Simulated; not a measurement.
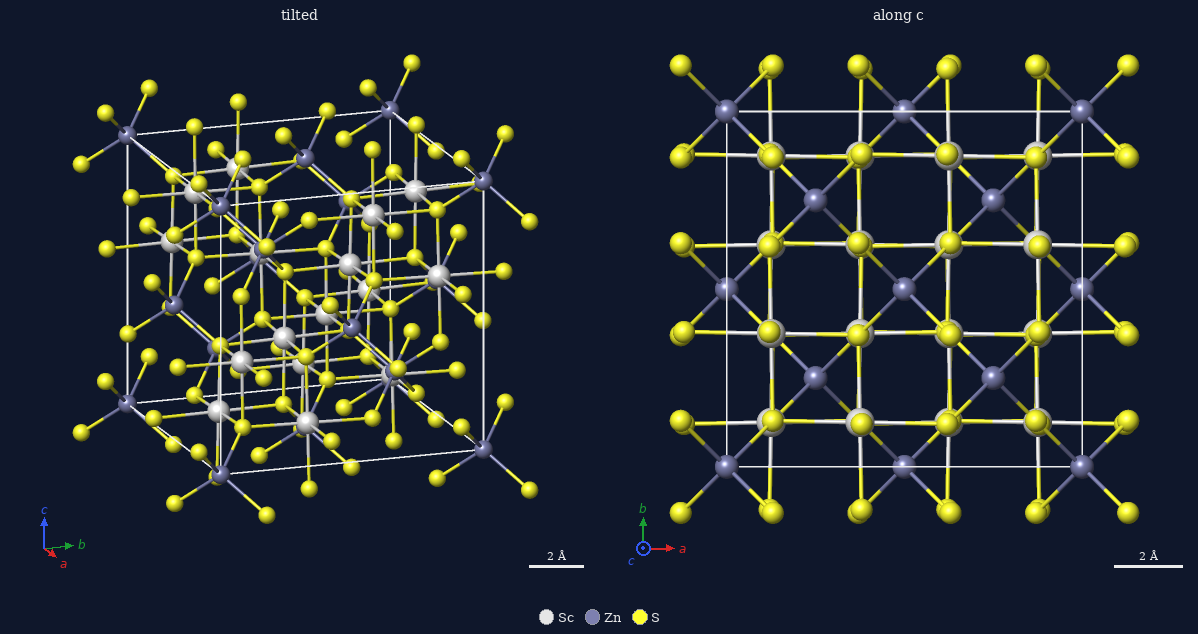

Structure drawing (ball-and-stick), viewed slightly off an axis and along the c axis. The frame is the conventional unit cell; atoms at its boundary are shown with their periodic copies. A few atoms beyond the faces are included.

Sc₂ZnS₄, spinel, space group Fd-3m (No. 227), a = 10.492 Å, b = 10.492 Å, c = 10.492 Å, α = 90.00°, β = 90.00°, γ = 90.00°. The initial geometry was a structure listed in the Materials Project. Earlier steps of the study may have refined or changed the cell and positions. It was the input of a calculation with the program.

This one geometry was computed with an electronic-structure code (DFT, plane waves, PAW) at four levels of theory: r2SCAN, PBE0, PBE and HSE06. It was relaxed beforehand with r2SCAN.

**How does the band gap change with the level of theory?**

PBE: a gap of 0.54 eV, direct; r2SCAN: a gap of 0.93 eV, direct; HSE06: a gap of 1.57 eV, direct; PBE0: a gap of 2.24 eV, direct.

**Collect the results in a table.**

| level | cutoff (eV) | k-mesh of the run's cell | gap (eV) | pressure (GPa) |
| --- | --- | --- | --- | --- |
| r2SCAN | 500 | 4×4×4 | 0.93 | 0.0 |
| PBE0 | 420 | 4×4×4 | 2.24 | 0.1 |
| PBE | 420 | 4×4×4 | 0.54 | 1.0 |
| HSE06 | 420 | 4×4×4 | 1.57 | 0.2 |

Gaps are taken on the k-mesh, the band path or extra points of each run.

Wall-clock times with 14 atoms in the input: r2SCAN single point, 18 s; PBE band structure, 19 s; PBE0 single point, 2.9 min; HSE06 single point, 3.4 min. They ran on one NVIDIA H100 GPU, with 2 threads of AMD EPYC 7R13 (Zen 3). The times give a sense of scale, and aren't a controlled comparison. The hosts were shared, and the program was a development build.
